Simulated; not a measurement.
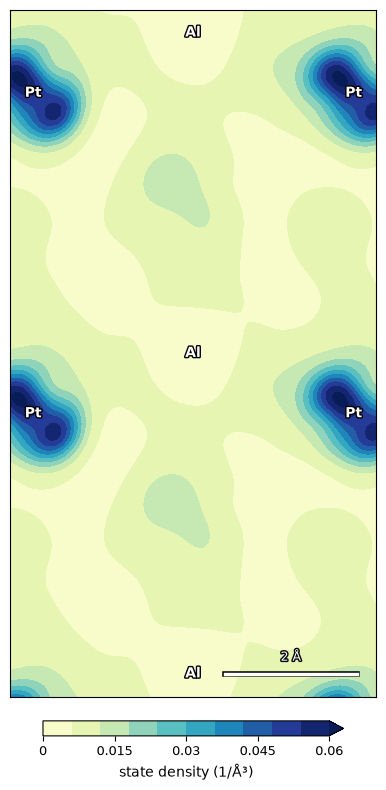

Figure 1: AlPt. Density of the Kohn–Sham states from −0.25 to +0.25 eV about the Fermi level (the states at the Fermi level), scaled to one electron a cell: a map on the (010) plane of the conventional cell.

Space group P2_13; the calculation finds a residual pressure of about 4 GPa at this fixed cell. Spin-orbit coupling, left out here, splits and shifts the levels of such heavy elements, by tenths of an eV up to several eV. The cell comes from a database of computed structures, not from a measurement.

All numbers below come from an electronic-structure code, DFT PBE, scalar-relativistic, plane waves, PAW.

In a PAW calculation such maps are meaningful between the atoms, not at the nuclei.

**Which atoms and orbitals make up these states?**

Löwdin projections on the PAW files' atomic orbitals give Al 3p (50 %), Pt 5d (35 %) and Al 3s (10 %). In space (atomic cells sized by Bader volumes) the density divides as Pt about 90 % and Al about 10 %. The two measures disagree here: the projection uses a minimal set of atomic orbitals, while the spatial cells share out diffuse density by volume.

Cost of the run: 23 s on 2 threads of Arm Neoverse N1, with other jobs on the host, peak memory 0.51 GiB.
